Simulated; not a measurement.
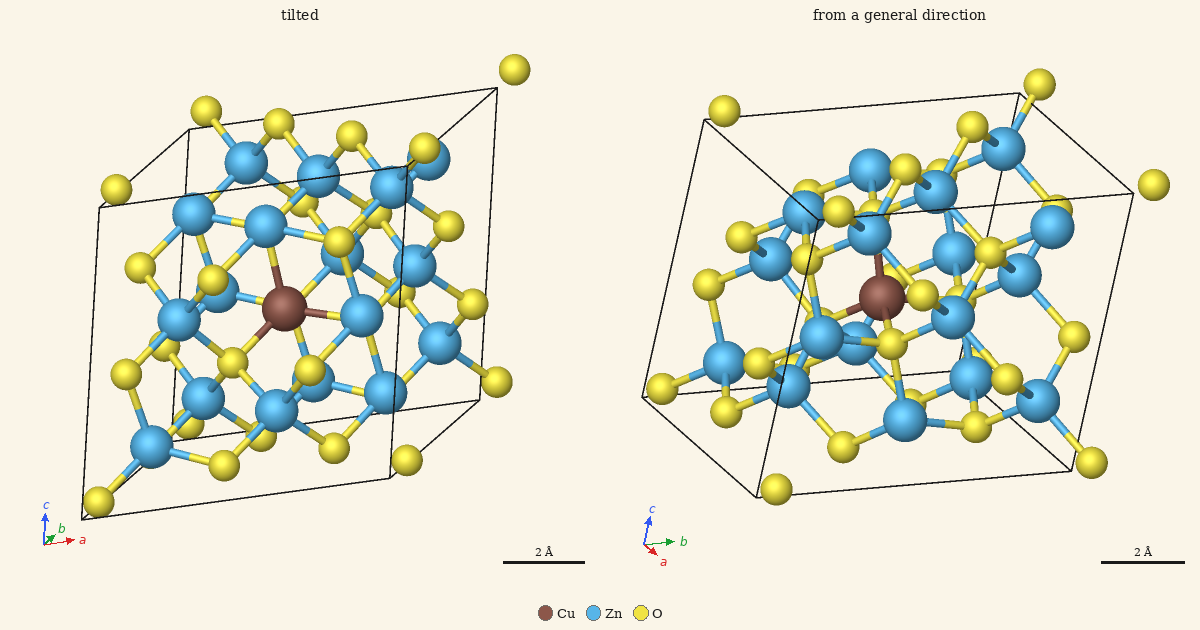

We look at a ball-and-stick model of the crystal slightly off an axis and from a general direction. The parallelepiped is the supercell. The host is ZnO, in a cell of 36 sites, and the cell carries a charge of -1.

Name the defect and give its surroundings.

Copper on a zinc site (a substitutional impurity). It is bonded to four O in a distorted tetrahedral arrangement at about 2.0 to 2.1 Å.

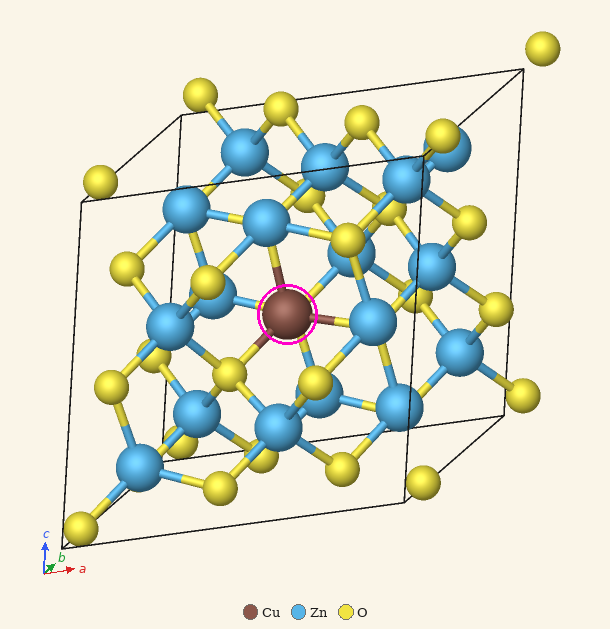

The same cell with a ring at the defect's site.

The atoms were relaxed in the host's cell with the program, DFT PBE, scalar-relativistic, plane waves, PAW.

Timing: the PBE relaxation behind this (36 atoms in its input) needed 52 s of wall time on 8 threads of Arm Neoverse V1, with a peak memory of 1.3 GiB. The machine was shared, so the time is rough. The program was a development build.
